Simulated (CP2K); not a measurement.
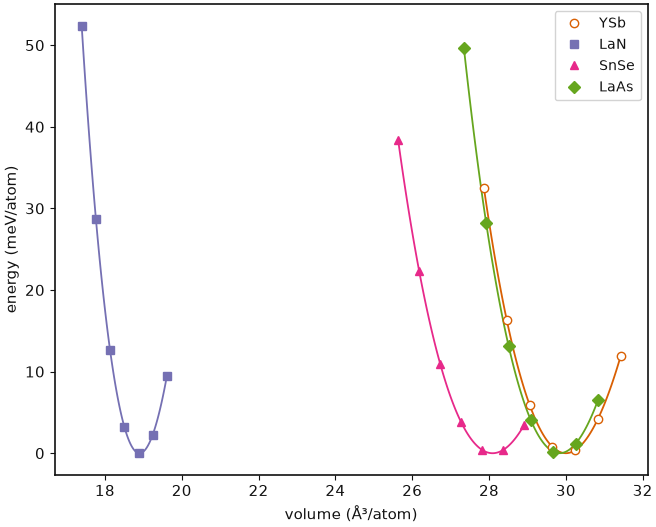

How it was computed, with CP2K 2026.2: DFT in Gaussian orbitals with a plane-wave density, no spin polarisation; energies at scaled volumes of the given cell, shape and fractions fixed, counted from the fit's minimum, third-order Birch-Murnaghan fit. Level: PBE.

- occupations: Fermi–Dirac
- smearing width: 0.05 eV
- potentials: GTH PBE with UZH TZVP basis
- density cutoff: 6123 eV

**Figure.** Energy against volume, with one curve for each compound, for LaAs, LaN, SnSe and YSb (all in space group Fm-3m (No. 225)).

Settings that differ: YSb: k mesh 8×8×8; LaN: k mesh 9×9×9; SnSe: k mesh 8×8×8; LaAs: k mesh 8×8×8.

The fitted equilibrium volumes, smallest first, are LaN 18.901, SnSe 28.092, LaAs 29.838, YSb 30.000 Å³/atom. The fitted bulk moduli, smallest first, are SnSe 48.5, YSb 60.7, LaAs 65.9, LaN 120.7 GPa.

Time and hardware: 4 timed runs behind this (PBE equation of state; inputs of 2 atoms) needed 3.4 to 15 min of wall time each, on one thread of Arm Neoverse V1 or Intel Xeon Platinum 8488C (Sapphire Rapids). The hosts were shared, so the times are rough.
